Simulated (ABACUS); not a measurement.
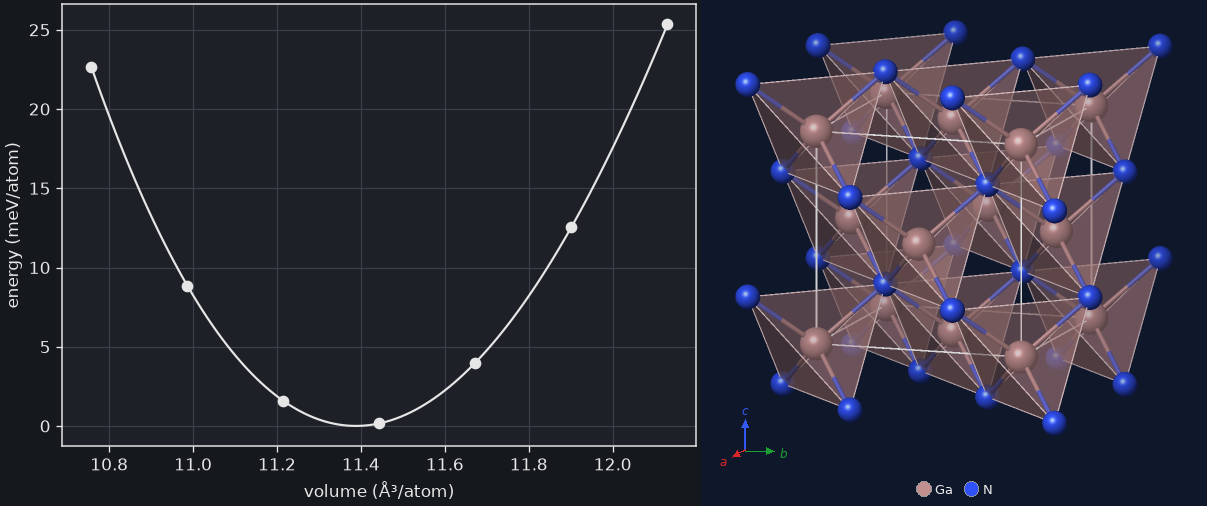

Plotted: energy against volume for GaN, space group F-43m (No. 216). The conventional cell is drawn beside the plot.

Starting cell:
```xyz
2
Lattice="0.0000 2.2535 2.2535 2.2535 0.0000 2.2535 2.2535 2.2535 0.0000" Properties=species:S:1:pos:R:3 pbc="T T T"
Ga    0.0000    0.0000    0.0000
N     1.1268    1.1268    1.1268
```

How it was computed, with ABACUS 3.10.1: DFT in plane waves or numerical atomic orbitals with pseudopotentials, no spin polarisation; energies at scaled volumes of the given cell, shape and fractions fixed, counted from the fit's minimum, third-order Birch-Murnaghan fit. Level: PBEsol.

k mesh 10×10×10; occupations Fermi–Dirac; smearing width 0.05 eV; potentials PseudoDojo NC SR 0.4.1 PBEsol standard; wave cutoff 1143 eV; density cutoff 4572 eV; program settings basis pw.

This calculation gives: equilibrium volume 11.39 Å³/atom and bulk modulus 188 GPa.

Now Ga is replaced by Al on all its sites, which gives AlN in the same structure. How do these quantities change?

The equilibrium volume falls from 11.39 to 10.48 Å³/atom (−8.0 %) and the bulk modulus rises from 188 to 201 GPa (+6.9 %).

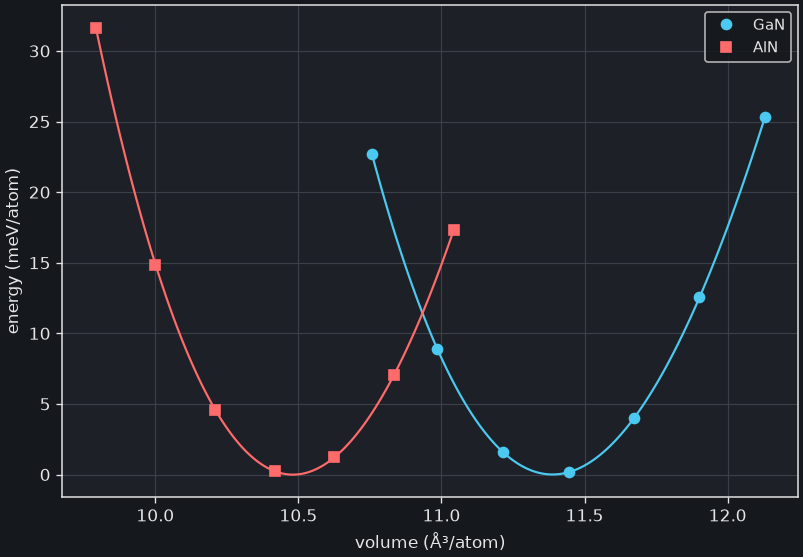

The two results together.

V0 and the bulk modulus come from third-order Birch–Murnaghan fits.

Time and hardware: 16 timed runs behind this (PBEsol equation of state; inputs of 2 atoms) took 1.7 to 30 s of wall time each (median 4 s), on 4 MPI ranks of AMD EPYC 9R45 (Zen 5) or Intel Xeon 6975P-C (Granite Rapids). Launch command: `OMP_NUM_THREADS=1 mpirun -np 4 abacus > log`. The hosts were shared with other jobs.
